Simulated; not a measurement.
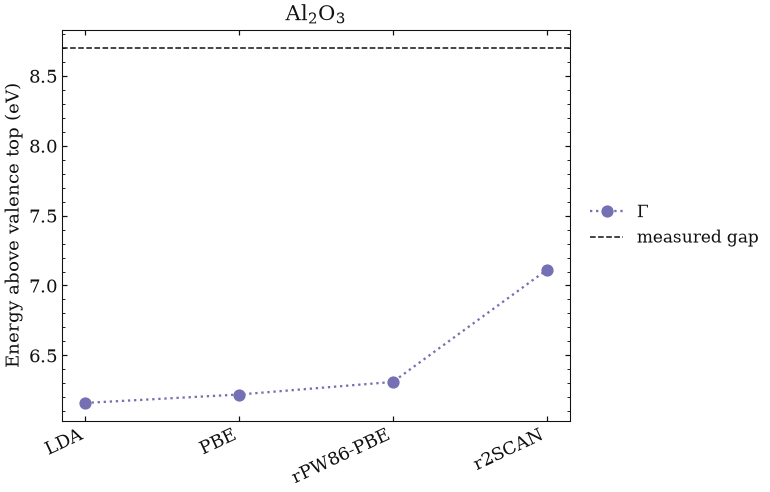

Lowest conduction level at Γ, counted from the valence-band top at Γ, by several methods on one cell of corundum-type Al₂O₃, space group R-3c, 10 atoms in the primitive cell; a = 4.760 Å, c = 12.996 Å (hexagonal axes). All runs are without spin-orbit coupling and carry no moments. The cell is at 7 GPa in PBE. The dashed line is the measured gap, 8.70 eV (doi:10.1038/s41467-018-03885-7).

**How far does each method lie from the measured gap?**

The misses are −2.54 eV for LDA, −2.48 eV for PBE, −2.39 eV for rPW86-PBE and −1.59 eV for r2SCAN. r2SCAN is closest on these settings. The measured value also holds zero-point and thermal shifts, which these runs lack.

**How do the methods rank at Γ?**

From low to high: LDA 6.16, PBE 6.22, rPW86-PBE 6.31, r2SCAN 7.11 eV.

| method | program | Γ (eV) |
| --- | --- | --- |
| LDA | unnamed code | 6.16 |
| PBE | unnamed code | 6.22 |
| rPW86-PBE | unnamed code | 6.31 |
| r2SCAN | unnamed code | 7.11 |

Settings. LDA: built-in PAW, 7×7×7 k mesh, 420 eV cutoff, Fermi-Dirac smearing of 0.05 eV. PBE: built-in PAW, 7×7×7 k mesh, 420 eV cutoff, Fermi-Dirac smearing of 0.05 eV. rPW86-PBE: built-in PAW, 7×7×7 k mesh, 420 eV cutoff, Fermi-Dirac smearing of 0.05 eV. r2SCAN: built-in PAW, 7×7×7 k mesh, 500 eV cutoff, Fermi-Dirac smearing of 0.05 eV.

These are four of the 10 methods that were run on this cell. LDA, GGA and most meta-GGA functionals understate gaps. LDA, rPW86-PBE and r2SCAN: the PAW data sets were made with another functional.

Wall-clock times with 10 atoms in the input, where recorded: rPW86-PBE single point, 2.8 s on 2 threads; PBE band structure, 8.1 s on 4 threads; LDA band structure, 8.4 s on 4 threads; r2SCAN band structure, 16 s on 4 threads. They ran on various Arm Neoverse and Intel Xeon processors. The times give a sense of scale, and aren't a controlled comparison. The hosts were shared with other jobs. The program was a development build.
